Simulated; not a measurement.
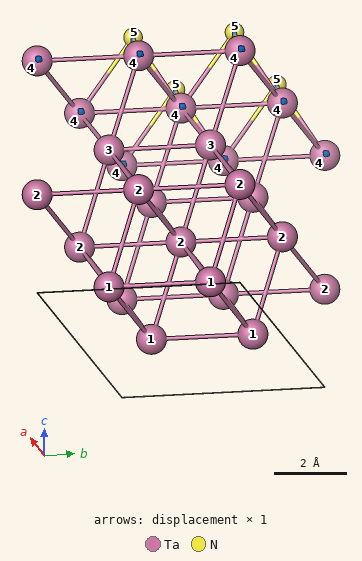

A constrained relaxation of a slab of composition Ta$_{4}$N (cut from the Im-3m phase). The starting structure is drawn; blue arrows show the displacements, at their true length.

Style: ball-and-stick. Shown: the 2 × 2 repeat of the cell, outlined in the plane, without the vacuum, from a free direction.

Case: N put at a hollow Ta-Ta-Ta site. The slab is the (1 1 0) face of Ta with N on it. 2 atoms are held fixed.

Method: DFT PBEsol, scalar-relativistic, plane waves, PAW. Set-up: plane-wave cutoff 420 eV; k-point mesh 11 × 11 × 1; occupations gaussian; smearing width 0.1 eV; no spin polarisation; dipole correction; atoms relaxed in a fixed cell; force threshold 0.03 eV/Å; at most 70 steps.

Describe the change and its energy.

The atom that moves furthest is N5 (0.75 Å along the normal (−c)). Largest moves by element: N 0.75 Å, Ta 0.25 Å. The cell stays as it was. Among the contacts that change: Ta4–N5 2.598 → 1.959 Å, Ta4–N5 (another image) 3.609 → 3.036 Å, Ta4–N5 (another image) 2.419 → 1.958 Å, Ta3–Ta4 3.210 → 3.458 Å. Bond angles that change, for instance: Ta4–N5–Ta4 78.3° → 113.7°, Ta4–N5–Ta4 68.9° → 93.0°. The energy falls by 3.874 eV per cell of the calculation in 5 accepted moves (6 points after the start). Largest force component left free by the constraints: 4.7 eV/Å at the start, 0.014 eV/Å at the end. 1 step only repeated the SCF at the same geometry. Cost: 66 s on 2 threads of Intel(R) Xeon(R) Platinum 8488C (Sapphire Rapids), with other jobs on the host, peak memory 0.57 GiB.

Limits of the set-up: the cell has an odd number of electrons but was run without spin polarisation; the periodic images lie only 2.8 Å apart, so the values are limited by the cell's size.
